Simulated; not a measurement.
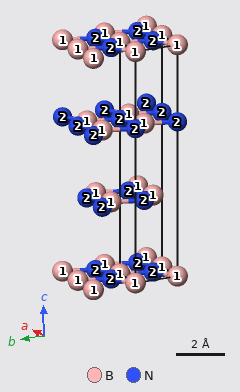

Starting structure of a crystal of BN (set up in R3m). Style: ball-and-stick. Shown: the conventional cell (3 times the calculation's cell), repeated 2 × 2 × 1 with one cell outlined, from a free direction. Lengths and directions refer to the drawn axes.

Case: relaxed at 4 GPa.

Theory: DFT PBE+D3(BJ), scalar-relativistic, plane waves, PAW.

The input:
```yaml
crystal:
  lattice:
    - [1.2530563198, 0.7234524035, 3.2939237303]
    - [-1.2530563198, 0.7234524035, 3.2939237303]
    - [0.0, -1.4469048071, 3.2939237303]
  atoms:
    - { symbol: B, position: [0.9996973422, 0.9996973422, 0.9996973422] }
    - { symbol: "N", position: [0.3327356578, 0.3327356578, 0.3327356578] }
basis:
  ecutwfc: 420
kpoints:
  mp_grid: { grid: [12, 12, 12] }
hamiltonian:
  xc: pbe
  dispersion: d3bj
scf:
  occupations: { method: fixed }
output:
  forces: true
  stress: true
  eigenvalues: true
  write_density: true
  write_potential: true
  elf: true
  volumetric_format: npy
relax:
  adjacent_minimum: "off"
  f_tol: 0.001
  max_steps: 60
  cell: { stress_tol: 0.02, p_target: 4.0 }
```

Run as
```bash
dft run input.yaml --threads 1 --pin off --max-ram 3072MiB --backend cpu --events-out ev --progress --plain --runs-dir out
```

Q: Predict the outcome.

A: No atom moves by more than 0.005 Å relative to the cell. The drawn cell changes as follows: a = b 2.506 → 2.497 Å (−0.4 %), c 9.882 → 9.090 Å (−8.0 %); the volume changes by −8.7 %. Among the contacts that change: B1–N2 1.447 → 1.442 Å. The space group stays R3m (No. 160). Over 6 accepted moves (9 points after the start) the energy rises by 8.2 meV per atom. With the target pressure of 4 GPa, the enthalpy E + pV changes by −11.2 meV per atom. Largest force component: 0.00015 eV/Å at the start, under 0.0001 eV/Å at the end. The pressure goes from 0.00 to 4.00 GPa. At 3 points the geometry stayed and the basis and grid were re-selected for the new cell (energy shift of 1.5 meV per atom at most each time).

The end point in the same view:

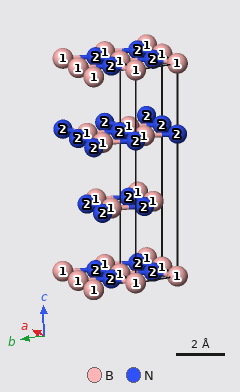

The PBE+D3(BJ) cell relaxation behind this (2 atoms in its input) took 95 s on one thread of Intel Xeon at 2.5 GHz (Skylake/Cascade Lake), with a peak memory of 0.35 GiB. The host was shared, and the program was a development build.
